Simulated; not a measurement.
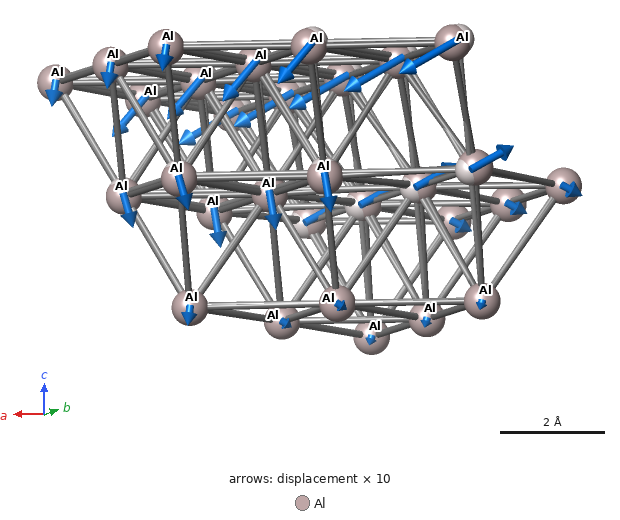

This is a constrained relaxation of a slab of composition Al (cut from the Fm-3m phase). The starting structure is drawn faded, the final one solid; blue arrows show the displacements, 10 times their true length.

Style: ball-and-stick. Shown: the atoms within 5.8 Å of the atom that moves most (axes of the 1 × 3 repeat of the cell, outlined in the plane, without the vacuum), from a free direction.

Case: stripe over 3 of 6 cells, two steps. 12 atoms are held fixed.

Method: DFT PBEsol, scalar-relativistic, plane waves, PAW. Set-up: plane-wave cutoff 420 eV; k-point mesh 2 × 12 × 1; occupations gaussian; smearing width 0.1 eV; no spin polarisation; dipole correction; atoms relaxed in a fixed cell; force threshold 0.02 eV/Å; at most 45 steps.

### What did the optimiser do to the structure, and how much energy did it gain?

Over 2 geometry steps the energy falls by 60.4 meV per cell of the calculation. The largest force component left free by the constraints goes from 0.28 to 0.016 eV/Å. The atom that moves furthest is an Al atom (0.14 Å at 60° to the normal (−c side)). The lattice vectors keep their values. Some distances before and after: Al–Al 2.839 → 2.931 Å, Al–Al 2.839 → 2.766 Å, Al–Al 2.839 → 2.909 Å, Al–Al 2.839 → 2.795 Å. Cost: 73 s on 4 threads of Arm Neoverse V2, with other jobs on the host, peak memory 1.7 GiB.
